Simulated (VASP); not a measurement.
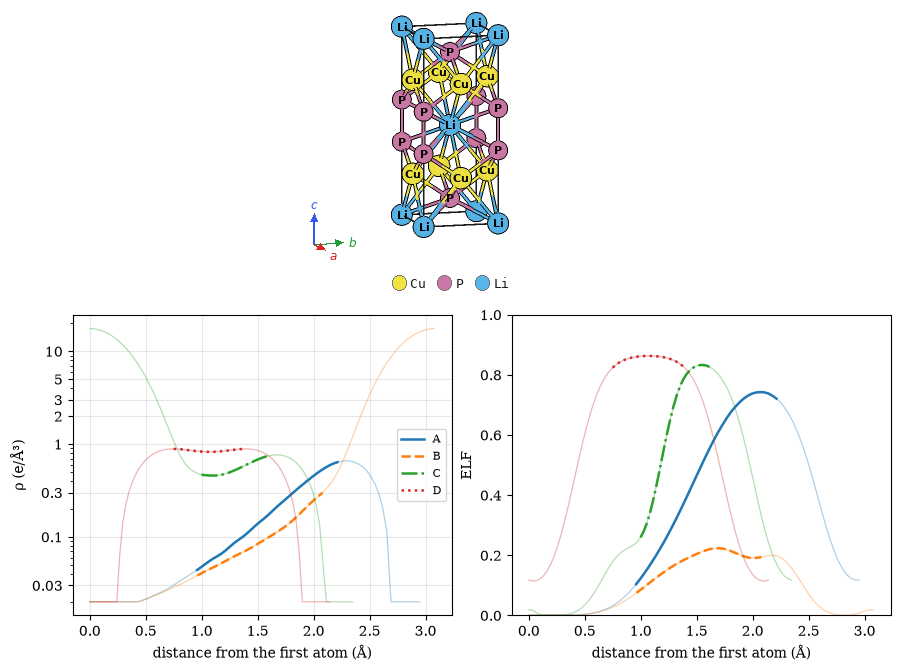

LiCu₂P₂. Valence charge density (pseudo) and ELF along straight lines between neighbouring atoms. Thin, pale parts lie inside the atomic spheres. The structure is drawn too.

Space group I4/mmm; computed pressure about 3 GPa in this cell.

These are results of VASP, Kohn-Sham DFT of a periodic cell, RPBE, VASP PAW PBE potentials, minimal, not measurements.

In a PAW calculation such maps are meaningful between the atoms, not at the nuclei.

> Which curve belongs to which contact (Cu–P, Li–Cu, Li–P and P–P)? The first atom named is at distance zero.

Curve A: Li–P (2.95 Å): ρ at the midpoint is about 0.13 e/Å³; the ELF peaks at about 0.75 in the valence shell of P, 0.9 Å from its nucleus, and is about 0.45 at the midpoint. Curve B: Li–Cu (3.08 Å): the density is about 0.09 e/Å³ at the midpoint; the ELF is about 0.20 at the midpoint; no localised pair shows between them. Curve C: Cu–P (2.35 Å): ρ at the midpoint is about 0.47 e/Å³; the ELF peaks at about 0.85 in the valence shell of P, 0.8 Å from its nucleus, and is about 0.50 at the midpoint. Curve D: P–P (2.14 Å): ρ is about 0.83 e/Å³ halfway; the ELF peaks at about 0.85 between the atoms.

The RPBE single point behind this (5 atoms in its input) took 6.3 min on one MPI rank of Intel Xeon Platinum 8259CL (Skylake/Cascade Lake). The host was shared, so the time is rough.
